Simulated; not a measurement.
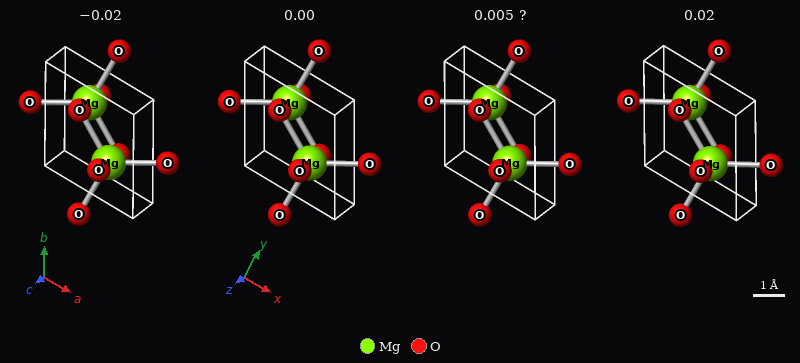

Solid MgO (P6_3/mmc): the cell is strained along x alone, with the atoms kept at their fractional coordinates. x, y and z are the Cartesian axes of the input. Style: ball-and-stick. Shown: the cell of the calculation, along the c axis, with a slight tilt.

Method: DFT LDA, scalar-relativistic, plane waves, PAW. Settings: plane-wave cutoff 420 eV; k-point mesh 6 × 6 × 6; occupations gaussian; smearing width 0.05 eV; no spin polarisation. Energies (free energies at the smearing named) are counted from the cell as listed in its source, which wasn't relaxed.

```tsv
strain	ΔE (meV/atom)
−0.0200	−2.1
−0.0150	−2.2
−0.0100	−1.9
−0.0050	−1.2
0.0000	0.0
0.0050	?
0.0100	3.5
0.0150	5.7
0.0175	7.0
0.0200	8.4
```

> Fill in the missing row.

A straight line between the two neighbours gives 1.8 meV/atom. A cubic through the four nearest rows (−0.0050, 0.0000, 0.0100, 0.0150) gives, with Lagrange weights, (−0.1667)(−1.2) + (0.6667)(0.0) + (0.6667)(3.5) + (−0.1667)(5.7) = 1.6 meV/atom. The calculation gives 1.6 meV/atom, so the cubic is right to the digits shown and the straight line 0.2 meV/atom too high.

The whole profile:

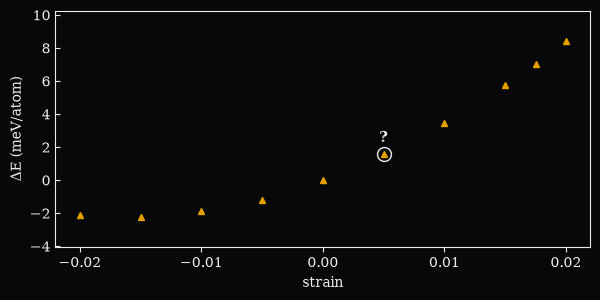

Cost: 10 of the runs behind this (LDA single point; inputs of 4 atoms) needed 2.1 to 4 s of wall time each (median 3 s), on one thread of AMD EPYC (Zen 3). Launch command: `dft run input.yaml --threads 1 --pin off --max-ram 2560MiB --backend cpu --events-out ev --progress --plain --runs-dir out`. The hosts were shared with other jobs. The program was a development build.
